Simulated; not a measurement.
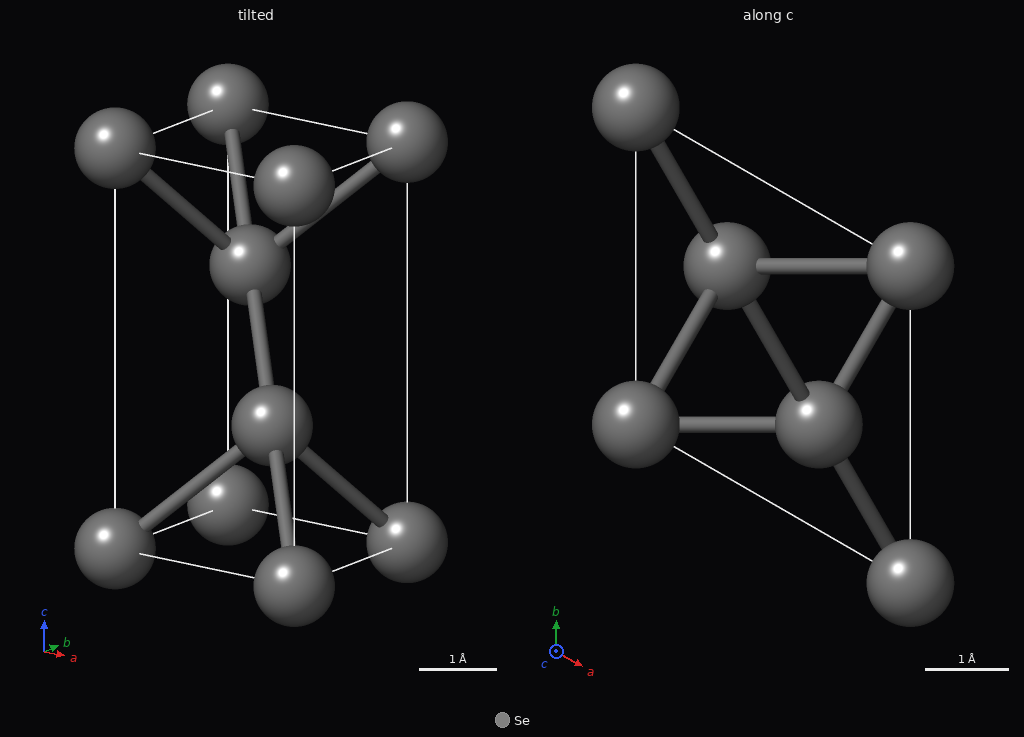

Ball-and-stick representation of a periodic structure, projected slightly off an axis and along the c axis. The wireframe shows the conventional unit cell.

The lattice constants are a = 3.842 Å, b = 3.842 Å, c = 5.290 Å, α = 90.00°, β = 90.00°, γ = 120.00°.

Contacts drawn as bonds: Se–Se up to 3.26 Å (cut-off distances).

Question: Count the atoms in the cell.

Answer: 3 (selenium), counting shared atoms by their share.

Question: Which Bravais lattice does it have?

Answer: Rhombohedral (trigonal R) lattice; the crystal system is trigonal.

Question: Which space group does it belong to?

Answer: R-3m (No. 166), with Se on 3a.

Question: What extended units do the bonds make?

Answer: The bonds build a three-dimensional framework.

Starting structure: a structure listed in the Materials Project. The cell was then strained or its atoms displaced on purpose. It was run through an electronic-structure code as a DFT input.

The PBE single point behind this took 9.9 s of wall time on one thread (processor not recorded). The command was `dft run input.yaml --threads 1 --pin off --max-ram 1331MiB --backend cpu --events-out ev --progress --plain --runs-dir out`. The program was a development build.
